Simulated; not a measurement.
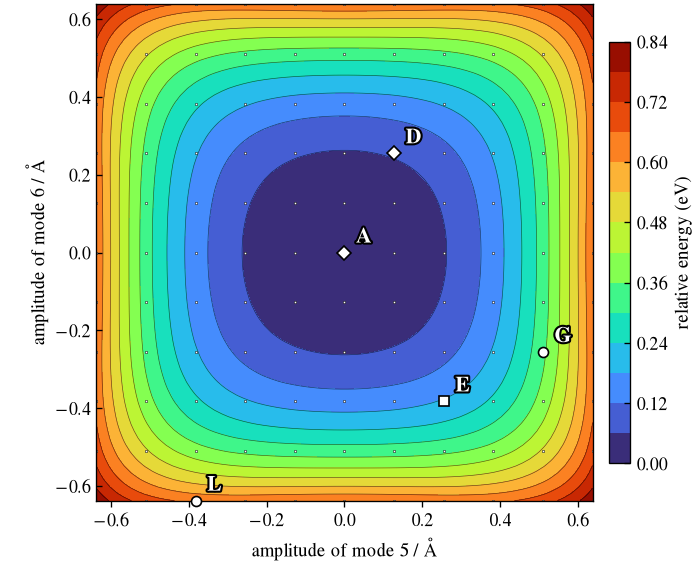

KI (Fm-3m, No. 225; 2 atoms in the cell). The energy is mapped over two normal modes frozen in (zone-centre modes of the 2-atom cell of this scan). Coordinates scanned: (1) amplitude of mode 5 (89 cm⁻¹), largest displacement; (2) amplitude of mode 6 (89 cm⁻¹), largest displacement. Nothing is relaxed (the cell and all other modes fixed). The scan uses an 11 × 11 grid; 21 points were computed and 100 follow by symmetry. Points are written as (first, second). Energies: eV per cell, counted from the lowest grid point. Level of theory: DFT PBE, scalar-relativistic, plane waves, PAW. Settings: cutoff 420 eV, k-mesh 6×6×6, gaussian smearing 0.05 eV, no spin polarisation.

The picture shows filled contours, dots at the grid points, lettered points. Between grid points the surface is interpolated.

Q: Is L the lowest point of the computed grid?

A: No. L lies 0.65 eV above the lowest grid point, which is at (0.000 Å, 0.000 Å).

Q: What kind of point is each of A, D, E, G: minimum, saddle, maximum or slope?

A: A: minimum; D: on a slope; E: on a slope; G: on a slope. (In these two coordinates alone; a stationary point may lie a little off the grid point.)

Q: Rank the lettered points by energy, lowest first.

A: A (0.00 eV), D (0.07 eV), E (0.19 eV), G (0.35 eV), L (0.65 eV).

Time and hardware: the run behind this (2 atoms in its input) took 76 s of wall time on one thread of Intel Xeon 6975P-C (Granite Rapids). Launch command: `dft run input.yaml --threads 1 --pin off --max-ram 2048MiB --backend cpu --events-out ev --progress --plain --runs-dir out`. The host was shared, so the time is rough. The program was a development build.
